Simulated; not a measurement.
# Ga2AsP: one change and its effect

System: Ga2AsP (R3m, 4 atoms in the cell).
Method of run A: DFT r2SCAN, scalar-relativistic, plane waves, PAW, no spin polarisation.

The structure derives from a Materials Project entry. Text and figures count atoms from 1; the logs count them from 0 in places.

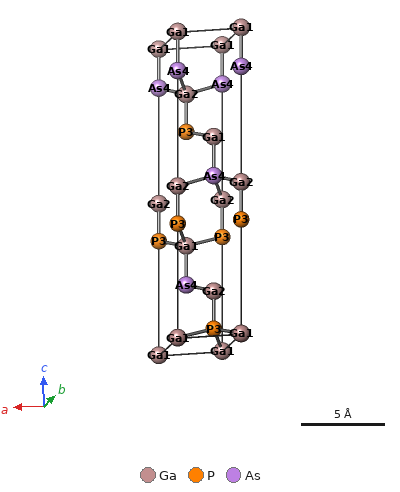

The starting structure (ball-and-stick view of the cell 3 times as large as that of the calculation, set on its symmetry axes, seen at an oblique angle; atoms are numbered from 1 in the order of the input). Near neighbours in the crystal (not all of them lie inside the picture): Ga has 1 As at 2.45 Å and 3 P at 2.39 Å; Ga has 3 As at 2.42 Å and 1 P at 2.36 Å; P has 4 Ga at 2.36 to 2.39 Å; As has 4 Ga at 2.42 to 2.45 Å.

**Input file, run A**
```yaml
crystal:
  lattice:
    - [1.965109438, 1.134556463, 6.4172648725]
    - [-1.965109438, 1.134556463, 6.4172648725]
    - [0.0, -2.2691129261, 6.4172648725]
  atoms:
    - { symbol: Ga, position: [0.9975557, 0.9975557, 0.9975557] }
    - { symbol: Ga, position: [0.50249104, 0.50249104, 0.50249104] }
    - { symbol: P, position: [0.62501978, 0.62501978, 0.62501978] }
    - { symbol: As, position: [0.12493347, 0.12493347, 0.12493347] }
basis:
  ecutwfc: 500
kpoints:
  mp_grid: { grid: [12, 12, 12] }
hamiltonian:
  xc: r2scan
scf:
  occupations: { method: gaussian, width: 0.02 }
output:
  forces: true
  stress: true
  eigenvalues: true
relax:
  adjacent_minimum: "off"
  f_tol: 0.01
  max_steps: 60
  cell: { stress_tol: 0.05 }
```

Launched with:
```bash
dft run input.yaml --threads 1 --pin off --max-ram 2560MiB --backend cpu --events-out ev --progress --plain --runs-dir out
```

Hardware: 1 thread of Intel Xeon @ 2.50GHz (Skylake/Cascade Lake), 189 GiB of memory available, shared host.

**Output, shortened to warnings, some set-up lines, iterations and results (run A)**
```
Basis set: ecut = 500 eV, 2135 PW (Γ), FFT grids on a1−a3, a2−a3, a3, exchange–correlation on 120×120×200 points (64 copies of the dense FFT grid, shifted against one another)
Symmetry: 6 space group operations
k-points: 189 of 1728 (time reversal used)
Initial density: superposition of atomic densities (neutral atoms: chi_scale 0, normalization atom), corrected by the library's trained network
[...]
SCF iter   1: F=—  HF=-13206.188098 eV  |F-HF|=—  |Δ(HF+E_count)|=         —  Δρ=8.43e-3  dr2=3.64e-2  dr2_τ=1.13e-2  ethr=1.77e-3  ⟨swp⟩=6.8  Hψ=24384  notcnv=0
SCF iter   2: F=—  HF=-13206.204261 eV  |F-HF|=—  |Δ(HF+E_count)|=   1.62e-2  Δρ=1.99e-3  dr2=2.64e-3  dr2_τ=1.56e-4  ethr=7.92e-5  ⟨swp⟩=3.0  Hψ=12649  notcnv=0  defer=189
SCF iter   3: F=—  HF=-13206.203433 eV  |F-HF|=—  |Δ(HF+E_count)|=   8.28e-4  Δρ=1.83e-3  dr2=1.37e-3  dr2_τ=1.82e-5  ethr=5.74e-6  ⟨swp⟩=2.0  Hψ=9262  notcnv=0  defer=189
SCF iter   4: F=—  HF=-13206.203597 eV  |F-HF|=—  |Δ(HF+E_count)|=   1.64e-4  Δρ=3.66e-4  dr2=1.03e-4  dr2_τ=1.67e-6  ethr=2.98e-6  ⟨swp⟩=2.8  Hψ=9550  notcnv=0  defer=189
SCF iter   5: F=—  HF=-13206.203597 eV  |F-HF|=—  |Δ(HF+E_count)|=   5.15e-7  Δρ=9.21e-5  dr2=8.69e-6  dr2_τ=2.33e-7  ethr=2.23e-7  ⟨swp⟩=2.0  Hψ=9450  notcnv=0  defer=189
[... 13 lines ...]
SCF iter   4: F=—  HF=-13206.203633 eV  |F-HF|=—  |Δ(HF+E_count)|=   2.20e-7  Δρ=7.59e-7  dr2=4.55e-10  dr2_τ=3.87e-11  ethr=7.13e-12  ⟨swp⟩=3.2  Hψ=9493  notcnv=0
SCF iter   5: F=—  HF=-13206.203633 eV  |F-HF|=—  |Δ(HF+E_count)|=   1.68e-9  Δρ=7.93e-7  dr2=7.25e-11  dr2_τ=1.07e-10  ethr=1.00e-12  ⟨swp⟩=2.0  Hψ=8166  notcnv=0
SCF iter   6: F=-13206.203633 eV  HF=-13206.203633 eV  |F-HF|=2.00e-11  |Δ(HF+E_count)|=   2.94e-9  Δρ=1.23e-7  dr2=1.08e-11  dr2_τ=5.12e-13  ethr=1.00e-12  ⟨swp⟩=5.9  …
SCF 3 converged in 6 iterations: F = -13206.203633 eV  dr2 = 1.08e-11
relax step   3: F+E_penalty+E_count = -13206.20363344 eV  Δ(F+E_penalty+E_count) = -4.321e-6 eV  max|allowed force component| = 6.952e-3 eV/Å  Δτ_max = 0.0000 Å  P = +0.007 …
basis re-selected at this cell: Δ(F+E_penalty+E_count) = -4.321e-6 eV, ΔP = +0.000 GPa vs the last step (what re-selecting the basis moved, of the pressure what is left beyond the Pulay correction that the steps carried, after the strain that the cell walked since its last selection, with what the …
SCF converged after 6 iterations
Free energy (F): -13206.203633 eV
Harris-Foulkes:  -13206.203633 eV  (|F-HF|=2.00e-11)
Internal energy: -13206.203633 eV  (E = F + TS)
E sigma→0 (E₀):  -13206.203633 eV
Fermi energy:    8.236276 eV
--- Per-component energies (eV) ---
  E_band       = -401.927118
  E_kinetic    = 403.792882
  E_local      = -6393.887051  (includes V_loc(G=0)·N_el)
  E_nonlocal   = 217.472686
  E_hartree    = 3132.243004
  E_xc         = -257.496777
  E_vxc        = -268.607762  (∫ρ·V_xc dr)
  E_paw        = -6431.850422  (= ΣΔE_a)
  E_vpaw       = -638.706339  (= ΣTr[D̂ρ^β])
  E_aug_tail   = -0.000092  (compensation charges beyond the density's cutoff)
  E_vtau       = 13.522668  (kinetic-family band-sum trace: ∫τ·v_τ [+ j·A + Jᵃ·Aᵃ] dr)
  E_ewald      = -3873.623474
  E_core_change = -2.854390  (= ΣΔE_core)
  E_smearing   = -0.000000  (= −TS)
  E_closure    = 0.000000  (closes the sum)
  Σ components = -13206.203633   (vs F -13206.203633, Δ=0.00e0)
--- Forces (eV/Å), atoms counted from 1 ---
  atom   1  Ga     0.00000000     0.00000000    -0.00202834
  atom   2  Ga     0.00000000     0.00000000    -0.00695163
  atom   3  P      0.00000000    -0.00000000     0.00554848
  atom   4  As     0.00000000    -0.00000000     0.00343331
  max |Σ_I F_I| component: 1.82e-6 eV/Å
--- Stress (GPa, compression-positive) ---
        0.010585       0.000000       0.000000
        0.000000       0.010585       0.000000
        0.000000       0.000000      -0.000574
  P = ⅓ Tr σ = 0.0069 GPa (0.069 kbar)
--- Relaxed structure (2 steps of the walk, 2 accepted, 1 SCFs on fresh bases) ---
  F+E_penalty+E_count = -13206.20363344 eV   max|allowed force component| = 6.952e-3 eV/Å   (the final SCF, on the basis selected at the relaxed cell)
  cell:  # Å, volume = 85.8580 Å³
    - [1.964611985373743, 1.134269258592018, 6.421497593105748]
    - [-1.964611985373743, 1.134269258592018, 6.421497593105748]
    - [2.5090408108458536e-34, -2.2685385172340684, 6.42149759309691]
  atoms:
[...]
```

The input of run B differs as follows (lines with − go, lines with + come):
```diff
+  dispersion: rvv10
```

How does run B compare with run A?

The total energies belong to different models, so their difference says nothing on which is more stable or more accurate. The gap on the mesh goes from 1.46 to 1.50 eV. The volume per atom goes from 21.46 to 21.26 Å³. The SCF takes 23 iterations over all geometry steps against 17. On the same kind of shared host run B took about 1.6 times as long.

**Output, shortened to warnings, some set-up lines, iterations and results (run B)**
```
Basis set: ecut = 500 eV, 2135 PW (Γ), FFT grids on a1−a3, a2−a3, a3, exchange–correlation on 144×144×240 points (64 copies of the dense FFT grid, shifted against one another)
Symmetry: 6 space group operations
k-points: 189 of 1728 (time reversal used)
Initial density: superposition of atomic densities (neutral atoms: chi_scale 0, normalization atom), corrected by the library's trained network
[...]
SCF iter   1: F=—  HF=-13202.063883 eV  |F-HF|=—  |Δ(HF+E_count)|=         —  Δρ=8.28e-3  dr2=3.82e-2  dr2_τ=1.09e-2  ethr=1.77e-3  ⟨swp⟩=6.8  Hψ=24353  notcnv=0
SCF iter   2: F=—  HF=-13202.079798 eV  |F-HF|=—  |Δ(HF+E_count)|=   1.59e-2  Δρ=2.05e-3  dr2=3.38e-3  dr2_τ=1.59e-4  ethr=8.31e-5  ⟨swp⟩=3.0  Hψ=12648  notcnv=0  defer=189
SCF iter   3: F=—  HF=-13202.078803 eV  |F-HF|=—  |Δ(HF+E_count)|=   9.96e-4  Δρ=1.84e-3  dr2=1.60e-3  dr2_τ=2.22e-5  ethr=7.36e-6  ⟨swp⟩=2.0  Hψ=9261  notcnv=0  defer=189
SCF iter   4: F=—  HF=-13202.078873 eV  |F-HF|=—  |Δ(HF+E_count)|=   7.02e-5  Δρ=4.64e-4  dr2=1.86e-4  dr2_τ=2.00e-6  ethr=3.47e-6  ⟨swp⟩=2.8  Hψ=9726  notcnv=0  defer=189
SCF iter   5: F=—  HF=-13202.078861 eV  |F-HF|=—  |Δ(HF+E_count)|=   1.17e-5  Δρ=1.02e-4  dr2=1.30e-5  dr2_τ=2.46e-7  ethr=4.05e-7  ⟨swp⟩=2.0  Hψ=9450  notcnv=0  defer=189
[... 21 lines ...]
SCF iter   4: F=—  HF=-13202.080824 eV  |F-HF|=—  |Δ(HF+E_count)|=  2.38e-10  Δρ=5.99e-7  dr2=2.51e-10  dr2_τ=3.93e-12  ethr=5.44e-12  ⟨swp⟩=2.0  Hψ=8410  notcnv=0
SCF iter   5: F=—  HF=-13202.080824 eV  |F-HF|=—  |Δ(HF+E_count)|=  1.09e-11  Δρ=2.37e-7  dr2=4.68e-11  dr2_τ=1.21e-12  ethr=1.00e-12  ⟨swp⟩=2.0  Hψ=8711  notcnv=0
SCF iter   6: F=-13202.080824 eV  HF=-13202.080824 eV  |F-HF|=0.00e0  |Δ(HF+E_count)|=  1.09e-11  Δρ=1.07e-7  dr2=1.08e-11  dr2_τ=2.48e-13  ethr=1.00e-12  ⟨swp⟩=5.9  Hψ=21723 …
SCF 4 converged in 6 iterations: F = -13202.080824 eV  dr2 = 1.08e-11
relax step   4: F+E_penalty+E_count = -13202.08082435 eV  Δ(F+E_penalty+E_count) = +1.960e-4 eV  max|allowed force component| = 1.835e-3 eV/Å  Δτ_max = 0.0000 Å  P = +0.003 …
basis re-selected at this cell: Δ(F+E_penalty+E_count) = +1.960e-4 eV, ΔP = -0.002 GPa vs the last step (what re-selecting the basis moved, of the pressure what is left beyond the Pulay correction that the steps carried, after the strain that the cell walked since its last selection, with what the …
SCF converged after 6 iterations
Free energy (F): -13202.080824 eV
Harris-Foulkes:  -13202.080824 eV  (|F-HF|=0.00e0)
Internal energy: -13202.080824 eV  (E = F + TS)
E sigma→0 (E₀):  -13202.080824 eV
Fermi energy:    8.368141 eV
--- Per-component energies (eV) ---
  E_band       = -397.203737
  E_kinetic    = 404.088853
  E_local      = -6372.582581  (includes V_loc(G=0)·N_el)
  E_nonlocal   = 217.277741
  E_hartree    = 3123.349991
  E_xc         = -253.570530
  E_vxc        = -267.821746  (∫ρ·V_xc dr)
  E_paw        = -6431.658507  (= ΣΔE_a)
  E_vpaw       = -638.391828  (= ΣTr[D̂ρ^β])
  E_aug_tail   = -0.000029  (compensation charges beyond the density's cutoff)
  E_vtau       = 13.525979  (kinetic-family band-sum trace: ∫τ·v_τ [+ j·A + Jᵃ·Aᵃ] dr)
  E_ewald      = -3886.131373
  E_core_change = -2.854390  (= ΣΔE_core)
  E_smearing   = -0.000000  (= −TS)
  E_closure    = -0.000000  (closes the sum)
  Σ components = -13202.080824   (vs F -13202.080824, Δ=0.00e0)
--- Forces (eV/Å), atoms counted from 1 ---
  atom   1  Ga     0.00000000    -0.00000000     0.00183436
  atom   2  Ga     0.00000000     0.00000000    -0.00063119
  atom   3  P     -0.00000000     0.00000000    -0.00090940
  atom   4  As     0.00000000     0.00000000    -0.00029551
  max |Σ_I F_I| component: 1.74e-6 eV/Å
--- Stress (GPa, compression-positive) ---
       -0.005642       0.000000       0.000000
        0.000000      -0.005642      -0.000000
        0.000000      -0.000000       0.020521
  P = ⅓ Tr σ = 0.0031 GPa (0.031 kbar)
--- Relaxed structure (3 steps of the walk, 3 accepted, 1 SCFs on fresh bases) ---
  F+E_penalty+E_count = -13202.08082435 eV   max|allowed force component| = 1.835e-3 eV/Å   (the final SCF, on the basis selected at the relaxed cell)
  cell:  # Å, volume = 85.0372 Å³
[...]
```

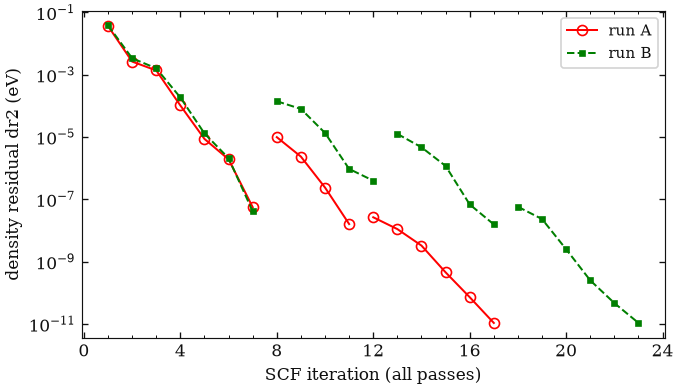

Convergence of the two runs: density residual dr2 against the SCF iteration. A break in a curve parts two SCF passes. Run A takes 17 iterations in all, and run B takes 23.

**The two runs side by side**

| quantity | run A | run B |
| --- | --- | --- |
| outcome | converged | converged |
| free energy per atom (eV) | −3301.5509 | −3300.5202 |
| gap on the mesh (eV) | 1.46 | 1.50 |
| pressure (GPa) | 0.01 | 0.00 |
| volume per atom (Å³) | 21.46 | 21.26 |
| largest force (eV/Å) | 0.007 | 0.002 |
| SCF iterations | 17 | 23 |
| irreducible k-points | 189 | 189 |
| wall time (shared host) | 7.7 min | 12 min |
